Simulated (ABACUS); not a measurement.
Input of the run:

INPUT:
```
INPUT_PARAMETERS
suffix              CsBr
calculation         nscf
basis_type          pw
pseudo_dir          ./
symmetry            -1
dft_functional      GGA_X_RPW86+GGA_C_PBE
ecutwfc             60.0
pseudo_rcut         10
nspin               1
nbands              18
ks_solver           dav
smearing_method     fd
smearing_sigma      0.00367493
scf_thr             1e-08
scf_nmax            100
mixing_type         broyden
mixing_beta         0.7
init_chg            file
pw_diag_thr         1e-07
out_band            1
kpar                4
```

STRU:
```
ATOMIC_SPECIES
Cs 132.9055 Cs_ONCV_PBE-1.2.upf
Br 79.9040 Br_ONCV_PBE-1.2.upf

LATTICE_CONSTANT
1.8897261246

LATTICE_VECTORS
4.3256222200 0.0000000000 0.0000000000
0.0000000000 4.3256222200 0.0000000000
0.0000000000 0.0000000000 4.3256222200

ATOMIC_POSITIONS
Direct

Cs
0.0
1
0.0000000000 0.0000000000 0.0000000000 1 1 1

Br
0.0
1
0.5000000000 0.5000000000 0.5000000000 1 1 1
```

KPT:
```
K_POINTS
8
Line
0.00000000 0.00000000 0.00000000 10 // G
0.00000000 0.50000000 0.00000000 10 // X
0.50000000 0.50000000 0.00000000 10 // M
0.00000000 0.00000000 0.00000000 10 // G
0.50000000 0.50000000 0.50000000 10 // R
0.00000000 0.50000000 0.00000000 1 // X
0.50000000 0.50000000 0.00000000 10 // M
0.50000000 0.50000000 0.50000000 1 // R
```

System: CsCl-type CsBr, space group Pm-3m (No. 221), 2 atoms in the cell.

Level of theory: rPW86PBE, SG15 ONCV 1.2 PBE, no spin polarisation, no spin-orbit coupling, 816 eV cutoff, Fermi-Dirac smearing of 0.05 eV; code ABACUS 3.10.1.

Predict the main features of the band structure. The path is Γ–X–M–Γ–R–X|M–R.

The material is gapped. The gap along this path is 4.35 eV, from the valence-band top at M to the conduction-band bottom at Γ; the smallest direct gap, at Γ, is only slightly larger at 4.36 eV. At Γ the top valence band lies only 0.01 eV lower. The top valence level at M is a single band, not degenerate (spin aside). The top valence band spans 1.1 eV and the lowest conduction band 3.8 eV. The direct gaps are 5.22 eV at M, 4.36 eV at Γ and 9.30 eV at R.

The density is read from an earlier self-consistent run, whose mesh may be coarse. The potentials were made for another functional. Spin-orbit coupling is left out, which matters for Cs and Br. LDA, GGA and most meta-GGA functionals understate gaps.

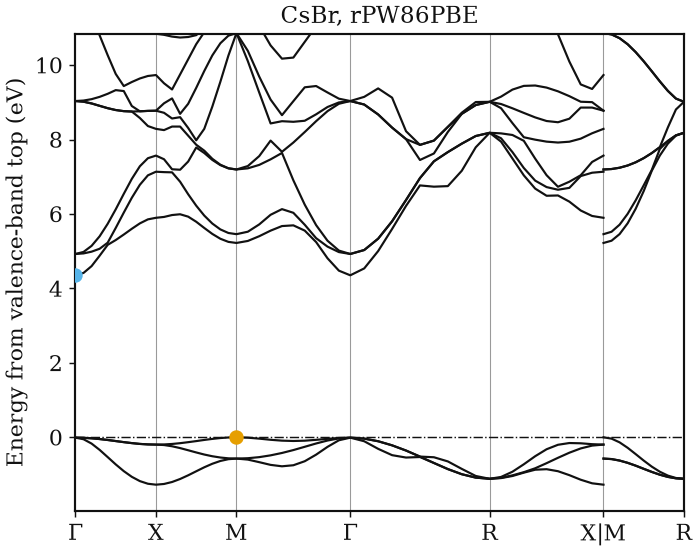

Band structure. Energies are counted from the top of the valence band.

The ABACUS run behind this (2 atoms in its input, one SCF iteration) needed 7.8 s (wall time) on 4 MPI ranks of AMD EPYC 9R14 (Zen 4). The command was `OMP_NUM_THREADS=1 mpirun -np 4 abacus > log`. The host was shared with other jobs.
